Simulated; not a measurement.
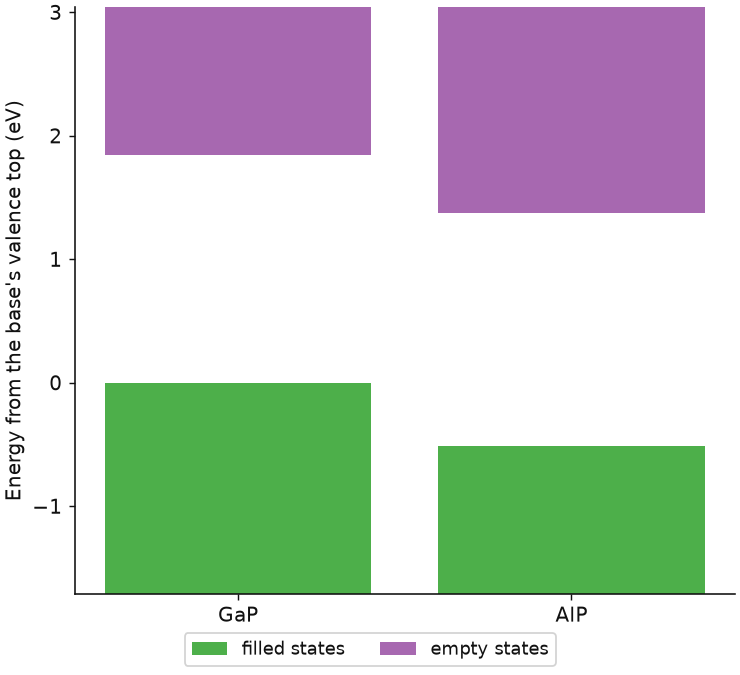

Band line-up at the interface of GaP(111) with a film of AlP(111) strained to its plane (in-plane strains −0.5 and −0.5 %); bulk band edges are aligned through the mean electrostatic potential of the relaxed stack. Level of theory: DFT r2SCAN, scalar-relativistic, plane waves, PAW.

> What are the offsets and the type of line-up?

Going from GaP to AlP, the valence top moves by −0.51 eV and the conduction bottom by −0.47 eV. The line-up is type II (staggered): electrons collect in AlP and holes in GaP.

> What are the two gaps?

The gap of GaP is 1.84 eV and that of the strained AlP 1.89 eV.

Semilocal gaps are too small, which bears most on the conduction side.
